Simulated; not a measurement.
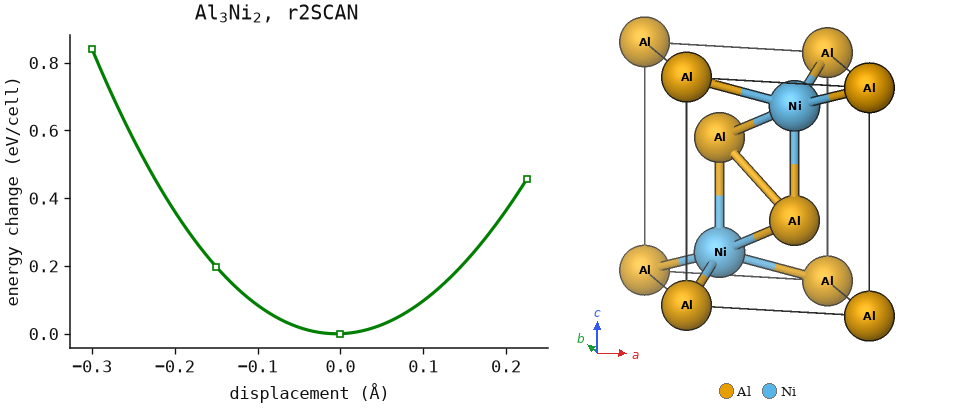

The plot gives the computed energy change against displacement for Al₃Ni₂, space group P-3m1 (No. 164). The cell is drawn beside the plot.

Structure:
```yaml
crystal:
  lattice:
    - [4.00672, 0.00000, 0.00000]
    - [-2.00336, 3.46992, 0.00000]
    - [0.00000, 0.00000, 4.86153]
  atoms:
    - { symbol: Al, position: [0.00000, 0.00000, 0.00000] }
    - { symbol: Al, position: [0.33333, 0.66667, 0.64844] }
    - { symbol: Al, position: [0.66667, 0.33333, 0.35156] }
    - { symbol: Ni, position: [0.33333, 0.66667, 0.14621] }
    - { symbol: Ni, position: [0.66667, 0.33333, 0.85379] }
```

Calculation: all atoms of one element of a crystal moved along a line, all else fixed, by plane-wave density functional theory with PAW datasets, free energies less that of the undisturbed cell, pressure positive in compression; scalar-relativistic. Level: r2SCAN, no spin polarisation.

- wave cutoff: 500 eV
- k mesh: 12×12×10
- occupations: Gaussian
- smearing width: 0.15 eV
- k shift: (0, 0, 0) (mesh steps)
- start: relaxed
- moved element: Al
- direction: (0, 0, 1) (Cartesian unit vector)

From this curve and the settings, what does the calculation give for the force along the direction (sum over moved atoms) and pressure at the same points?

The force along the direction (sum over moved atoms) falls from 6.1 eV/Å at displacement −0.300 Å to −4.2 eV/Å at 0.225 Å, and changes sign near 0.00 Å. The pressure goes from 5.453 GPa at displacement −0.300 Å to 3.029 GPa at 0.225 Å, not monotonically, with a low of 0.011 GPa at 0.000 Å.

```csv
displacement (Å),force along the direction (sum over moved atoms) (eV/Å),pressure (GPa)
-0.300,6.1,5.453
-0.150,2.7,1.338
0.000,0.0,0.011
0.225,-4.2,3.029
```

Note: no spin polarisation, a magnetic state may lie lower.

Cost: 4 of the runs behind this (r2SCAN single point; inputs of 5 atoms) took 87 s to 2.6 min of wall time each, on one thread of Intel Xeon at 2.5 GHz (Skylake/Cascade Lake). Launch command: `dft run input.yaml --threads 1 --pin off --max-ram 2560MiB --backend cpu --events-out ev --progress --plain --runs-dir out`. The hosts were shared, so the times are rough. The program was a development build.
